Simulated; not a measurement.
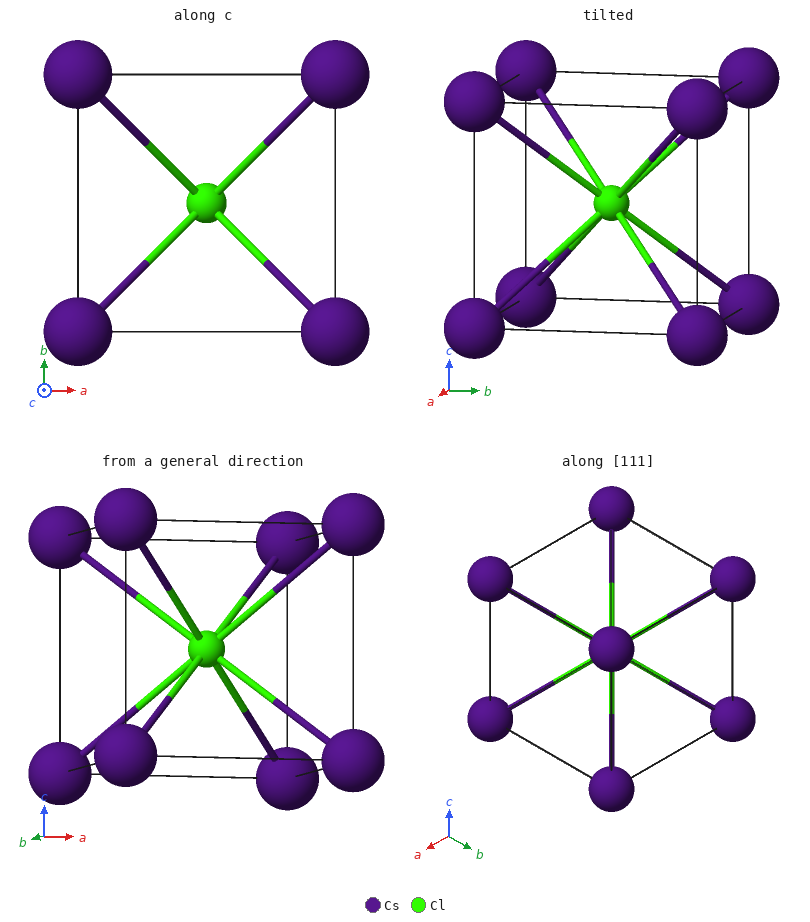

View along the c axis, slightly off an axis, from a general direction and along [111], drawn as a ball-and-stick model. The wireframe shows the conventional unit cell.

Determine the stoichiometry.

Answer. CsCl. The cell holds 1 Cs, 1 Cl, counting shared atoms by their share.

What space-group symmetry does the structure have?

Answer. Pm-3m (No. 221), with Cs on 1a and Cl on 1b.

How many neighbours does Cl have, and of what kind?

Answer. Eight Cs in a cubic arrangement.

Its origin is a structure as deposited in the Crystallography Open Database. Earlier steps of the study may have refined or changed the cell and positions. An electronic-structure calculation with the program was run on it.

Run time: the PBE single point behind this (16 atoms in its input) needed 1.2 s of wall time on 4 threads of Arm Neoverse V2. The host was shared with other jobs. The program was a development build.
